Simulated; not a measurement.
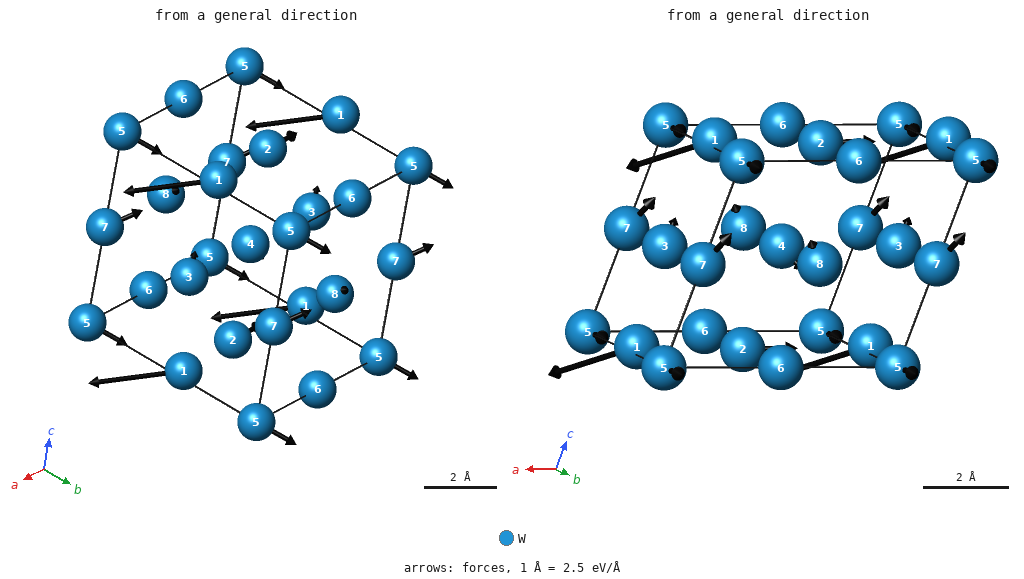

This spheres-only model is shown from two general directions. Atoms at the boundary of the simulation cell (the box) are drawn once for each face, edge or corner they touch. The arrows are the computed forces on the atoms.

System: W. Electronic-structure method: unnamed code, DFT PBE, scalar-relativistic, plane waves, PAW. Parameters: plane-wave cutoff 420 eV, a 14×14×14 k-point grid, Gaussian smearing of 0.15 eV, no spin polarisation.

### Are the atoms in equilibrium?

No. The atoms still feel forces of up to about 5.6 eV/Å, far above a usual threshold of 0.01 to 0.03 eV/Å.

### Which atom feels the largest force?

W1, about 5.6 eV/Å.

It goes back to a measured structure from the Crystallography Open Database. The cell was then strained or its atoms displaced on purpose. It was run through an electronic-structure code as a DFT input.

Timing: the PBE single point behind this (8 atoms in its input) took 4 min (wall time) on 2 threads of AMD EPYC 7R43 (Zen 3), with a peak memory of 3.9 GiB. The host was shared with other jobs. The program was a development build.
